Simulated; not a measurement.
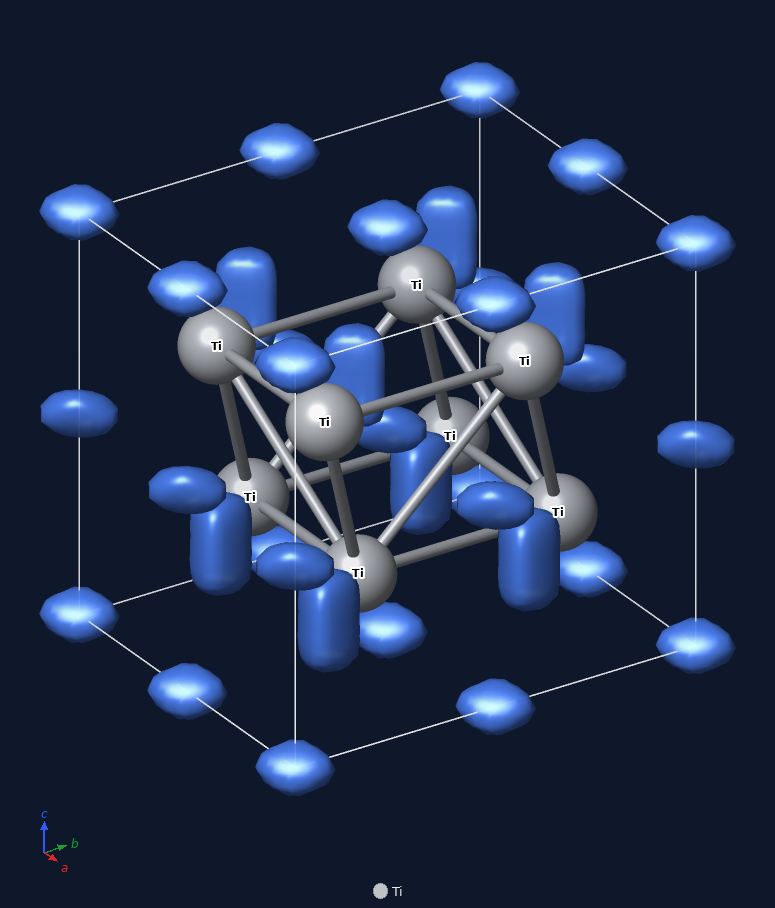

Figure. Ti. Isosurface of the electron localisation function at 0.65 (blue), seen slightly off an axis. Core shells and regions of very low density are left out. Sticks mark near contacts.

Space group Cmcm; a structure from a database of computed crystals, not necessarily the ambient phase; changed on purpose from its base cell (band edges of the strained film's bulk); computed pressure about −6 GPa in this cell; computed without spin polarisation.

Level of theory: DFT LDA, scalar-relativistic, plane waves, PAW.

Identify the bonds, lone pairs and shells in this picture.

Answer. The surface consists of 16 pockets between the atoms, centred on no nucleus (multi-centre or interstitial), counted in one cell of 8 atoms. Any copies at cell faces, edges or corners count once. There are no localised bonds or lone pairs at this value.

Values along some short contacts:
Ti–Ti (2.72 Å): the ELF is about 0.15 at the midpoint (no shared electron pair shows on this line). Ti–Ti (2.81 Å): the ELF is about 0.20 at the midpoint (no shared electron pair shows on this line).

Does the calculation give a band gap?

Answer. It is gapless in this calculation (a metal or semimetal).

Run time: the LDA single point behind this (8 atoms in its input) took 7.8 s (wall time) on 8 threads of Intel Xeon at 2.7 GHz, with a peak memory of 0.99 GiB. Command: `dft run input.yaml --threads 8 --pin off --max-ram 20480MiB --backend cpu --events-out ev --progress --plain --runs-dir out`. The host was shared, and the program was a development build.
